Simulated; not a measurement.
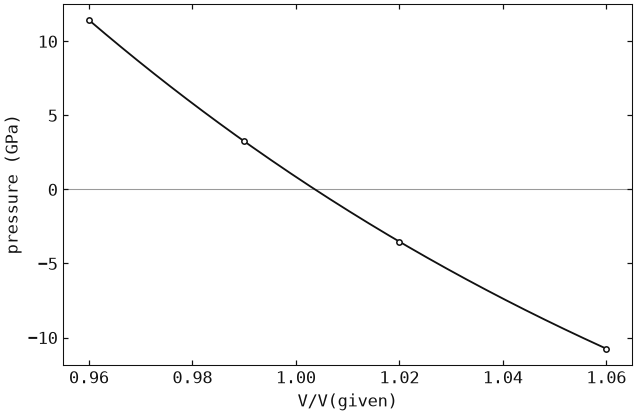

The plot gives the computed pressure against V/V(given) for InPt₃, space group Pm-3m (No. 221).

Starting cell:
```
CELL_PARAMETERS angstrom
3.98800 0.00000 0.00000
0.00000 3.98800 0.00000
0.00000 0.00000 3.98800
ATOMIC_POSITIONS crystal
In 0.00000 0.00000 0.00000
Pt 0.50000 0.50000 0.00000
Pt 0.00000 0.50000 0.50000
Pt 0.50000 0.00000 0.50000
```

Calculation: periodic Kohn-Sham DFT of a crystal at fixed atoms, scaled to the stated factor times the given cell; pressure positive in compression. Level: PBEsol.

- method: all-electron PAW
- relativity: scalar
- k mesh: 10×10×10
- occupations: Fermi–Dirac
- smearing width: 0.05 eV
- nucleus: Gaussian

V(given) is 15.86 Å³/atom.

From this curve and the settings, what does the calculation give for the largest field gradient Vzz at the same points?

The largest field gradient Vzz rises from −10.831 1e21 V/m² at V/V(given) 0.96 to −8.268 1e21 V/m² at 1.06.

```csv
V/V(given),largest field gradient Vzz (1e21 V/m²)
0.96,-10.831
0.99,-10.027
1.02,-9.261
1.06,-8.268
```

Caveats: field gradient without spin-orbit coupling on heavy atoms; no gap: field gradients move with the k mesh; no spin-orbit coupling on heavy atoms.

Run times: 4 timed runs behind this (inputs of 4 atoms) took 15 to 16 s of wall time each, on one thread of Intel Xeon 6975P-C (Granite Rapids). Launch command: `dft run input.yaml --threads 1 --pin off --max-ram 4096MiB --backend cpu --events-out ev --progress --plain --runs-dir out`. The hosts were shared, and the program was a development build.
